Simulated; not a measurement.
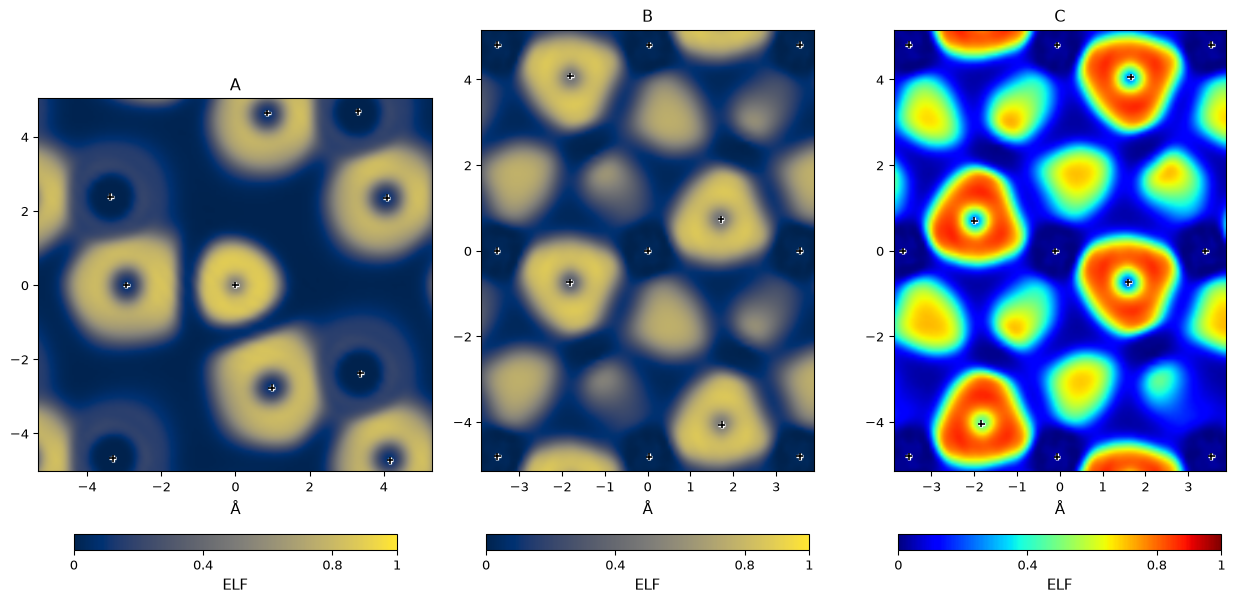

The ELF of 3 systems, each on a plane through atoms (crosses mark nuclei in the plane).

Level of theory: DFT PBE, scalar-relativistic, plane waves, PAW.

System 1: KZn15Se16 (cell with a defect), the (010) plane of the calculation cell. Spin-polarised.

```
K Zn Se
1.0
    -5.73176    5.73176   -5.73176
    -5.73176   -5.73176    5.73176
     5.73176    5.73176    5.73176
K Zn Se
1 15 16
Direct
  0.75000 0.75000 0.50000
  0.49490 0.00446 0.50000
  0.49490 0.75000 0.75446
  0.25000 0.25000 0.50000
  0.25956 0.00510 0.75510
  0.25000 0.75000 0.00000
  0.00446 0.49490 0.50000
  0.00510 0.25956 0.75510
  0.00510 0.00510 0.00956
  0.00446 0.75000 0.24490
  0.75000 0.49490 0.75446
  0.75000 0.25000 0.00000
  0.75000 0.00446 0.24490
  0.49554 0.49554 0.99044
  0.49554 0.24044 0.24554
  0.24044 0.49554 0.24554
  0.04609 0.04609 0.79609
  0.75000 0.24534 0.75182
  0.75000 0.00182 0.99534
  0.49818 0.49818 0.74352
  0.50648 0.25466 0.00466
  0.49818 0.99352 0.24818
  0.24534 0.75000 0.75182
  0.25466 0.50648 0.00466
  0.25466 0.25466 0.25648
  0.24534 0.00182 0.50000
  0.00182 0.75000 0.99534
  0.99352 0.49818 0.24818
  0.00182 0.24534 0.50000
  0.75000 0.75000 0.20391
  0.75000 0.45391 0.50000
  0.45391 0.75000 0.50000
```

System 2: BaAl15O24 (cell charge −1, with a compensating background) (cell with a defect), the (011) plane of the calculation cell. 

System 3: Al15ZnO24 (cell with a defect), the (110) plane of the calculation cell. Spin-polarised.

```
CELL_PARAMETERS angstrom
-4.80860 -2.77625 4.37491
4.80860 -2.77625 4.37491
0.00000 5.55249 4.37491
ATOMIC_POSITIONS crystal
Zn 0.14043 0.14043 0.14043
Al 0.64792 0.64705 0.14802
Al 0.64705 0.14802 0.64792
Al 0.14802 0.64792 0.64705
Al 0.34949 0.34949 0.34949
Al 0.84948 0.85019 0.35425
Al 0.85019 0.35425 0.84948
Al 0.35425 0.84948 0.85019
Al 0.64786 0.64786 0.64786
Al 0.14856 0.14599 0.64842
Al 0.14599 0.64842 0.14856
Al 0.64842 0.14856 0.14599
Al 0.85221 0.85221 0.85221
Al 0.35208 0.35235 0.85135
Al 0.35235 0.85135 0.35208
Al 0.85135 0.35208 0.35235
O 0.40348 0.59766 0.74967
O 0.90353 0.09723 0.75185
O 0.90151 0.59519 0.24972
O 0.41214 0.09489 0.25819
O 0.40461 0.25217 0.59499
O 0.90271 0.74851 0.59826
O 0.88807 0.25992 0.09587
O 0.40436 0.75299 0.09683
O 0.59766 0.74967 0.40348
O 0.09489 0.25819 0.41214
O 0.09723 0.75185 0.90353
O 0.59519 0.24972 0.90151
O 0.74967 0.40348 0.59766
O 0.24972 0.90151 0.59519
O 0.25819 0.41214 0.09489
O 0.75185 0.90353 0.09723
O 0.25217 0.59499 0.40461
O 0.75299 0.09683 0.40436
O 0.74851 0.59826 0.90271
O 0.25992 0.09587 0.88807
O 0.59499 0.40461 0.25217
O 0.09587 0.88807 0.25992
O 0.09683 0.40436 0.75299
O 0.59826 0.90271 0.74851
```

Question: Match each panel to its system.

Answer: Panel A is system 1, KZn15Se16: the plane holds K, Zn and Se. Zn–Se (2.42 Å): the ELF is about 0.55 at the midpoint. Panel B is system 3, Al15ZnO24: the plane holds Al and O. Al–O (1.88 Å): the ELF peaks at about 0.85 in the valence shell of O, 0.7 Å from its nucleus, and is about 0.80 at the midpoint. Panel C is system 2, BaAl15O24: the plane holds Al and O. Al–O (1.82 Å): the ELF peaks at about 0.85 in the valence shell of O, 0.7 Å from its nucleus, and is about 0.85 at the midpoint.

Cost: 3 timed runs behind this (PBE relaxation; inputs of 32 to 40 atoms) took 13 s to 2.8 min of wall time each, on 8 threads of Arm Neoverse V1 or Arm Neoverse V2. Launch command: `dft run input.yaml --threads 8 --pin off --max-ram 16384MiB --backend cpu --events-out ev --progress --plain --runs-dir out`. The hosts were shared with other jobs. The program was a development build.
